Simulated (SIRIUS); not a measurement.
**A series of single points on SrCl2**

System: SrCl2 (Fm-3m, 3 atoms in the cell).
Method: Kohn-Sham DFT of a periodic cell, PBEsol, dojo-sr-pbesol-0.4.1-standard, no spin polarisation (SIRIUS 7.10.0).

The 7 runs differ only in the geometry, by an even scaling of the cell at fixed fractional positions. The structure derives from an entry of the Crystallography Open Database.

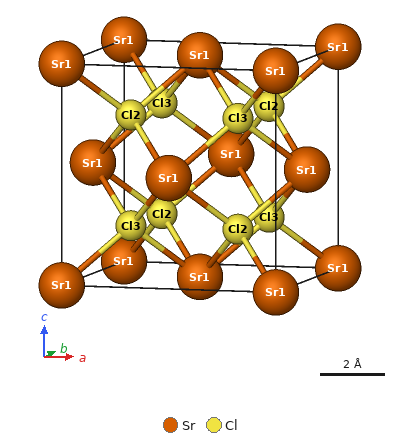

Figure 1. The structure of run 4 (ball-and-stick view of the cell 4 times as large as that of the calculation, set on its symmetry axes, seen slightly off an axis; atoms are numbered from 1 in the order of the input). An atom can appear more than once, as a periodic image.

### Input of run 4
```
{
  "control": {
    "processing_unit": "cpu",
    "verbosity": 2,
    "num_bands_to_print": 20,
    "print_forces": true,
    "print_stress": true
  },
  "parameters": {
    "electronic_structure_method": "pseudopotential",
    "xc_functionals": ["XC_GGA_X_PBE_SOL", "XC_GGA_C_PBE_SOL"],
    "gk_cutoff": 8.3,
    "pw_cutoff": 16.6,
    "ngridk": [7, 7, 7],
    "shiftk": [0, 0, 0],
    "smearing": "fermi_dirac",
    "smearing_width": 0.0018374661,
    "num_bands": 20,
    "num_mag_dims": 0,
    "num_dft_iter": 100,
    "energy_tol": 1e-08,
    "density_tol": 1e-06
  },
  "iterative_solver": {
    "type": "davidson",
    "min_tolerance": 1e-09,
    "tolerance_scale": [0.1, 0.25]
  },
  "mixer": {
    "type": "anderson",
    "beta": 0.7,
    "max_history": 8
  },
  "settings": {
    "tol_ne": 1e-10,
    "pseudo_grid_cutoff": 6.5
  },
  "unit_cell": {
    "lattice_vectors": [
      [0.0, 0.707106781187, 0.707106781187],
      [0.707106781187, 0.0, 0.707106781187],
      [0.707106781187, 0.707106781187, 0.0]
    ],
    "lattice_vectors_scale": 9.3225327521,
    "atom_coordinate_units": "lattice",
    "atom_types": ["Sr", "Cl"],
    "atom_files": {
      "Sr": "Sr.json",
      "Cl": "Cl.json"
    },
    "atoms": {
      "Sr": [
        [0.0, 0.0, 0.0]
      ],
      "Cl": [
        [0.75, 0.75, 0.75],
        [0.25, 0.25, 0.25]
      ]
    }
  }
}
```

Command:
```bash
upf_to_json Sr.upf
upf_to_json Cl.upf
OMP_NUM_THREADS=1 sirius.scf --input=sirius.json --output=out.json --task=0
```

Lattice vectors (Å) and fractional positions of run 4:
```
   0.000000    3.488350    3.488350
   3.488350    0.000000    3.488350
   3.488350    3.488350    0.000000
Sr  0.000000  0.000000  0.000000
Cl  0.750000  0.750000  0.750000
Cl  0.250000  0.250000  0.250000
```

Run 3 has the same physical settings and fractional positions; its lattice vectors (Å) are:
```
   0.000000    3.464938    3.464938
   3.464938    0.000000    3.464938
   3.464938    3.464938    0.000000
```

### Results, with one run withheld

| run | volume per atom (Å³) | free energy per atom, from the lowest run given (meV) | pressure (GPa) | gap on the mesh (eV) |
| --- | --- | --- | --- | --- |
| 1 | 26.601 | 2.99 | 1.29 | 5.41 |
| 2 | 27.167 | 0.00 | 0.41 | 5.33 |
| 3 | 27.733 | ? | ? | ? |
| 4 | 28.299 | 2.54 | −1.08 | 5.18 |
| 5 | 28.865 | 7.47 | −1.71 | 5.10 |
| 6 | 29.431 | 14.48 | −2.26 | 5.03 |
| 7 | 29.997 | 23.36 | −2.76 | 4.96 |

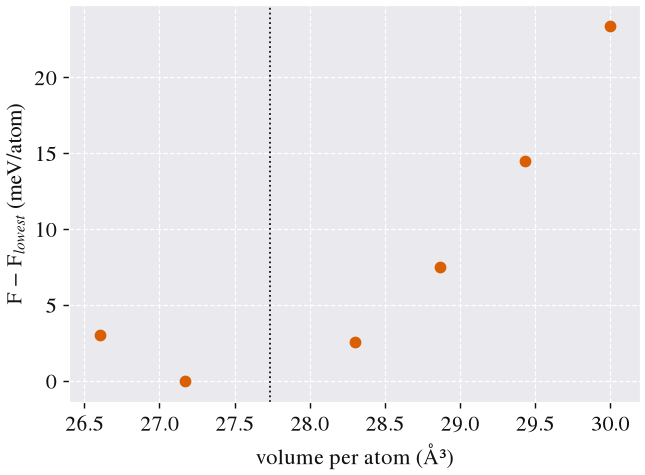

Figure 2. Free energy per atom of the runs given; the dotted line marks run 3.

Fit the runs given and predict run 3.

A cubic polynomial in V^(−2/3) (the Birch–Murnaghan form), fitted to the 6 runs given, misses them by under 0.01 meV per atom. With x = V^(−2/3) − 0.10755 Å⁻², it reads F = 2.9074 − 2807.1 x + 5.9751e+05 x² + 1.5924e+06 x³ (meV per atom). At run 3 it gives −0.04 meV per atom, and the run itself gives −0.04. The slope of the fit gives a pressure −dF/dV of −0.37 GPa there, and the run prints −0.38 GPa. The fit has its minimum at 27.456 Å³ per atom, where V d²F/dV² gives 38.1 GPa: the bulk modulus at this level, since symmetry fixes the shape and the positions. The gap on the mesh goes, without turning, from 5.41 eV in run 1 to 4.96 eV in run 7; run 3 has 5.25 eV. These are gaps of this functional on this mesh, which can miss the band edges; they aren't the measured gap.

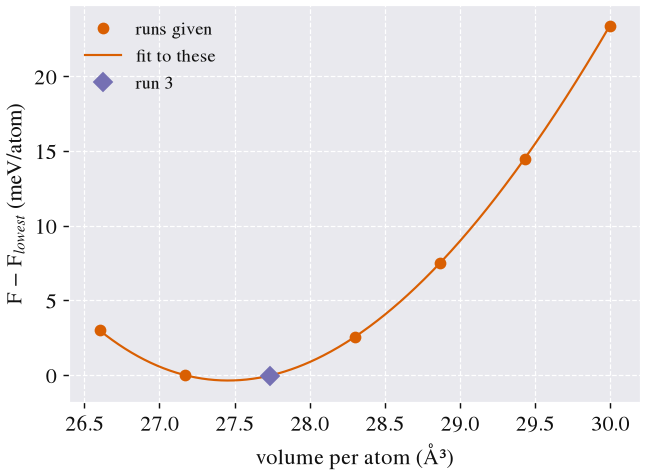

Figure 3. The fit and the withheld run.

### Some lines of the output (run 3)
```
[...]
[find] Total energy                   :     -67.19398991 (Ha),    -134.38797981 (Ry)
[find] Free energy (E-TS)             :     -67.19398991 (Ha),    -134.38797981 (Ry)
[find] band gap (eV)                  :       5.25442341
[find] Efermi                         :       0.23936561
[find] Total energy                   :     -67.19398993 (Ha),    -134.38797986 (Ry)
[find] Free energy (E-TS)             :     -67.19398993 (Ha),    -134.38797986 (Ry)
[find] band gap (eV)                  :       5.25447055
[find] Efermi                         :       0.23936870
[find] Total energy                   :     -67.19398994 (Ha),    -134.38797988 (Ry)
[find] Free energy (E-TS)             :     -67.19398994 (Ha),    -134.38797988 (Ry)
[find] band gap (eV)                  :       5.25442302
[find] Efermi                         :       0.23936890
[find] band gap (eV)                  :       5.25439827
[find] Efermi                         :       0.23936953
```

Cost: 7 timed runs behind this (PBEsol single point; inputs of 3 atoms) took 64 to 69 s of wall time each (median 66 s), on one thread of Arm Neoverse V1. The hosts were shared with other jobs, which can slow a run.
